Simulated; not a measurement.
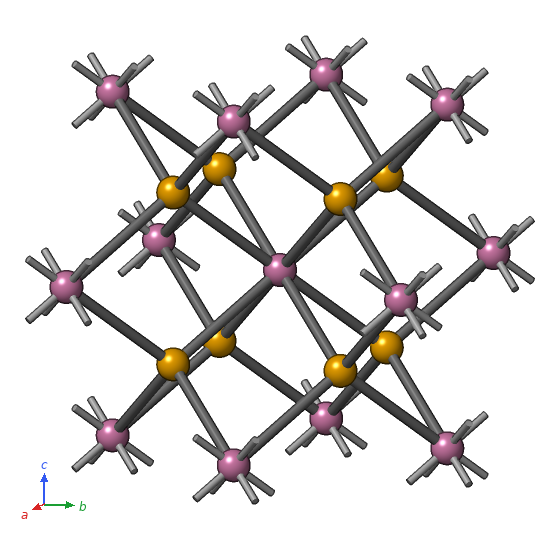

A cut-out of a periodic net derived from a crystal structure. Nodes are coloured by topological kind. Short stubs are edges that leave the cut-out.

What net is this?

A binodal (4,8)-connected, three-periodic net. It is the flu net, known from fluorite.

Give point symbol and coordination sequence of each kind of node.

4-connected node: 4⁶, sequence 4, 22, 24, 82, 64; 8-connected node: 4¹²·6¹²·8⁴, sequence 8, 12, 48, 42, 128.

Origin of the net. The compound is Ga2Au (space group Fm-3m, No. 225), taken as the geometry relaxed at a target pressure of 2 GPa with DFT PBE, scalar-relativistic, plane waves, PAW. Bonds are taken as Au–Ga below 3 Å; no other contact counts. Simplification: prune 0- and 1-connected atoms, fold 2-connected ones into links. Ga is a 4-connected node; Au is an 8-connected node, in the ratio 2:1.

Timing: the run behind this (3 atoms in its input) took 11 s of wall time on one thread (processor not recorded). The program was a development build.
